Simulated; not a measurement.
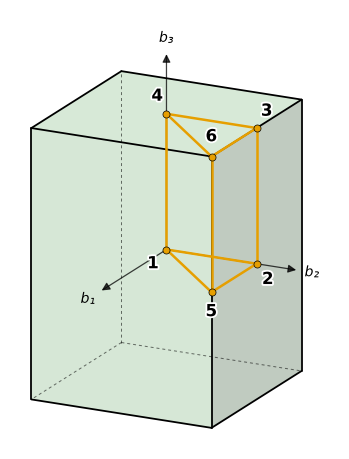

Crystal: Al2Cu, the input geometry of an electronic-structure calculation (not necessarily at equilibrium). The first Brillouin zone of a primitive tetragonal lattice (tP; extended symbol tP1) is drawn with its special points numbered. The drawing is computed from the coordinates (standard cell, symmetry found to 0.002 Å).

a = 4.105 Å, b = 4.105 Å, c = 2.891 Å, α = 90.00°, β = 90.00°, γ = 90.00°.

Labels and path follow the convention of Hinuma et al. (2017), as computed by seekpath; the arrows show the directions of the reciprocal primitive vectors b₁, b₂, b₃, in which coordinates are given.

Give the label and coordinates of each numbered point.

```tsv
no.	label	coordinates
1	Γ	(0, 0, 0)
2	X	(0, 1/2, 0)
3	R	(0, 1/2, 1/2)
4	Z	(0, 0, 1/2)
5	M	(1/2, 1/2, 0)
6	A	(1/2, 1/2, 1/2)
```

Timing: the run behind this (3 atoms in its input) needed 89 s of wall time on one thread of AMD EPYC 7R43 (Zen 3), with a peak memory of 0.65 GiB. The host was shared with other jobs. The program was a development build.
